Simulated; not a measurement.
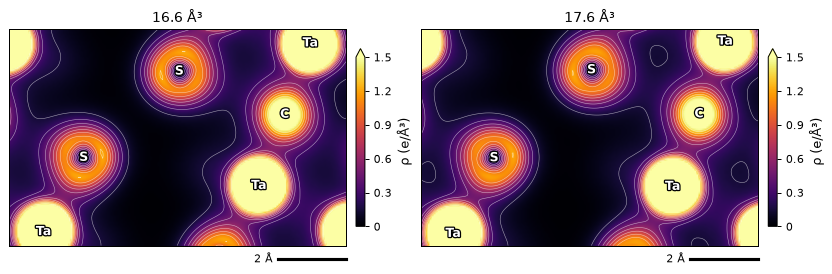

Ta2CS2. The valence charge density (pseudo) of cells scaled evenly to different volumes (given per atom above each panel), on the (101̄) plane of each (indices in the axes of the cell below), at one length scale and on one colour scale.

A structure from a database of computed crystals, not necessarily the ambient phase.

All numbers below come from an electronic-structure code, Kohn-Sham DFT of a periodic cell, PBE, built-in PAW.

The density is the valence pseudo-density of a PAW calculation; it isn't the true density close to the nuclei.

The largest cell:

```
Ta S C
1.0
     3.35233    0.00000    0.00000
    -1.67616    0.96773    9.03868
     1.67616   -2.90320    0.00000
Ta S C
2 2 1
Cartesian
  1.6762 -0.9677 1.2068
  1.6761 -0.9677 7.8319
  0.0000 0.0000 6.1981
  3.3523 -1.9355 2.8406
  0.0000 0.0000 0.0000
```

| volume (Å³/atom) | Ta–C contact in the plane (Å) | ρ at its midpoint (e/Å³) | pressure (GPa) | 
| --- | --- | --- | --- |
| 16.60 | 2.237 | 0.559 | 1.5 | 
| 17.26 | 2.266 | ? | ? | 
| 17.59 | 2.281 | 0.515 | −8.0 | 

Question: Estimate the missing row, and compare with the calculation.

Answer: Over the known rows ln ρ falls by 1.86 per Å of Ta–C distance (the line through the two), which gives 0.530 e/Å³ at 2.266 Å; the calculation gives 0.529 e/Å³. For the pressure, a straight line in volume between the neighbouring rows gives −4.8 GPa; the calculation gives −5.2, lower because pressure rises ever faster on compression.

Time and hardware: 3 timed runs behind this (PBE single point; inputs of 5 atoms) took 3.3 to 3.6 s of wall time each, on 2 threads of Intel Xeon 6975P-C (Granite Rapids). Launch command: `dft run input.yaml --threads 2 --pin off --max-ram 5120MiB --backend cpu --events-out ev --progress --plain --runs-dir out`. The hosts were shared, and the program was a development build.
